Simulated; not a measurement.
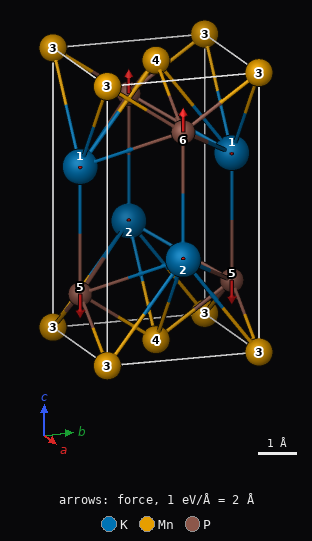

Starting geometry of crystalline KMnP (set up in P4/nmm) with the computed forces as red arrows. A ball-and-stick model of the cell of the calculation, seen slightly off an axis.

The calculation used an electronic-structure code, DFT r2SCAN, scalar-relativistic, plane waves, PAW.

The input:
```yaml
crystal:
  lattice:
    - [4.275, 0.0, 0.0]
    - [0.0, 4.275, 0.0]
    - [0.0, 0.0, 7.668]
  atoms:
    - { symbol: K, position: [0.5, 0.0, 0.644] }
    - { symbol: K, position: [0.0, 0.5, 0.356] }
    - { symbol: Mn, position: [0.0, 0.0, 0.0], spin: 4.62 }
    - { symbol: Mn, position: [0.5, 0.5, 0.0], spin: 4.62 }
    - { symbol: P, position: [0.5, 0.0, 0.188] }
    - { symbol: P, position: [0.0, 0.5, 0.812] }
basis:
  ecutwfc: 500
kpoints:
  mp_grid: { grid: [8, 8, 6] }
hamiltonian:
  xc: r2scan
scf:
  occupations: { method: gaussian, width: 0.1 }
output:
  forces: true
  stress: true
  eigenvalues: true
  populations: true
  write_density: true
  write_potential: true
  elf: true
  volumetric_format: npy
magnetization:
  spin_polarized: true
relax:
  adjacent_minimum: "off"
  f_tol: 0.005
  max_steps: 80
  cell: { stress_tol: 0.05 }
```

Launched with:
```bash
dft run input.yaml --threads 1 --pin off --max-ram 2560MiB --backend cpu --events-out ev --progress --plain --runs-dir out
```

### What follows when this structure is relaxed?

It isn't relaxed: the largest force vector, on P atoms, is 0.35 eV/Å. The atoms end up moving mostly along the starting forces (cosine between the two patterns 0.95). The largest moves relative to the cell, 0.063 Å, are those of P5 and P6. P6 goes along +c. Largest moves by element: P 0.063 Å, K 0.012 Å. Mn stays in place. The drawn cell changes as follows: a = b 4.275 → 4.351 Å (+1.8 %), c 7.668 → 7.603 Å (−0.8 %); the volume changes by +2.7 %. Among the contacts that change: K1–P6 3.286 → 3.351 Å, K1–P5 3.497 → 3.542 Å, Mn3–P5 2.578 → 2.569 Å. The space group stays P4/nmm (No. 129). After 3 accepted moves (4 points after the start) the energy has fallen by 6.4 meV per atom. Largest force component: 0.35 eV/Å at the start, 0.0014 eV/Å at the end. Pressure: 0.62 GPa at the start and 0.00 GPa at the end. At 1 point the geometry stayed and the basis and grid were re-selected for the new cell (energy shift of 0.2 meV per atom at most each time). The run may lie on a higher electronic state than the lowest, so the end point isn't shown to be the ground-state structure. The run took 12 min on 1 thread of Intel(R) Xeon(R) Platinum 8259CL CPU @ 2.50GHz (Skylake/Cascade Lake), on a shared host, peak memory 1.2 GiB.
